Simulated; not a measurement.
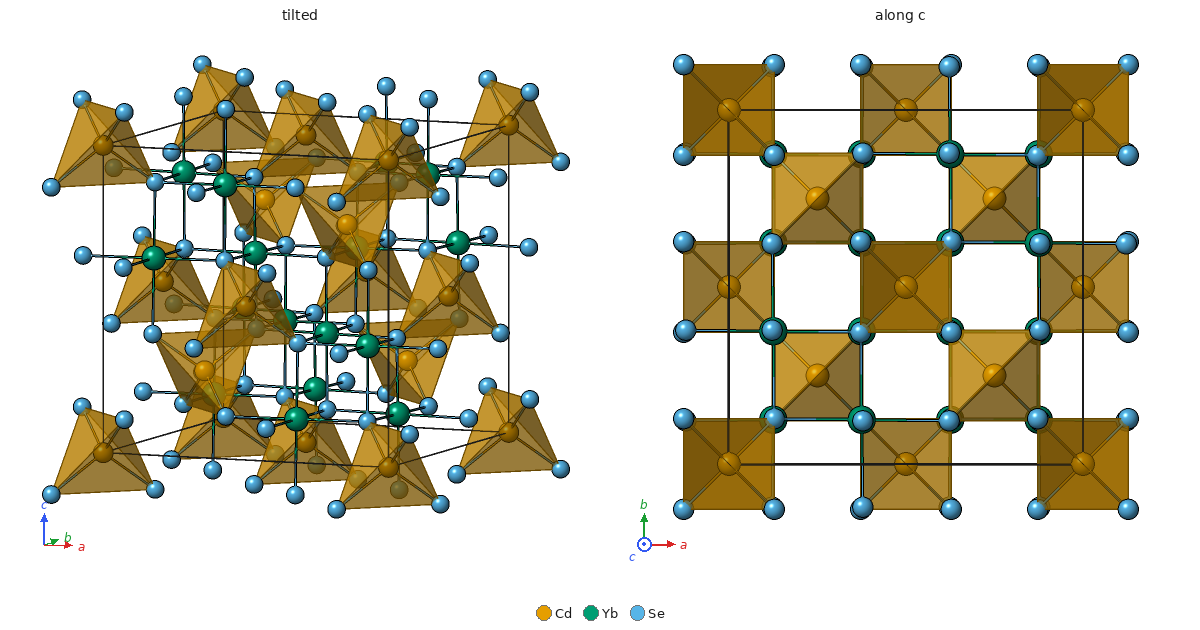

Structure drawing (polyhedral), viewed slightly off an axis and along the c axis. Lines trace the edges of the conventional unit cell. A few atoms beyond the faces are included.

Edges and angles: a = 11.42 Å, b = 11.42 Å, c = 11.42 Å, α = 90.00°, β = 90.00°, γ = 90.00°.

The composition is Yb2CdSe4.

Which Bravais lattice does it have?

Answer. Face-centred cubic.

What is the Hermann-Mauguin symbol of the space group?

Answer. Fd-3m (No. 227), with Cd on 8a, Yb on 16d and Se on 32e.

Which textbook structure type do you recognise?

Answer. Spinel.

What does the coordination shell of Yb look like?

Answer. Each Yb has six Se in an octahedral arrangement at about 2.8 Å.

What is Cd bonded to?

Answer. Each Cd has four Se in a tetrahedral arrangement at about 2.5 Å.

How far does the bonding extend?

Answer. The bonds build a three-dimensional framework.

Where the cell comes from: a structure as deposited in the Crystallography Open Database, scaled to 97.2 % of the listed volume. No relaxation was applied. It was run through an electronic-structure code as a DFT input.

At this level of theory the cell isn't at rest (compressed, at 4 GPa), so its distances can differ from those at equilibrium, the more so the softer the solid.

The run behind this (14 atoms in its input) took 3.9 min of wall time on one thread (processor not recorded). The program was a development build.
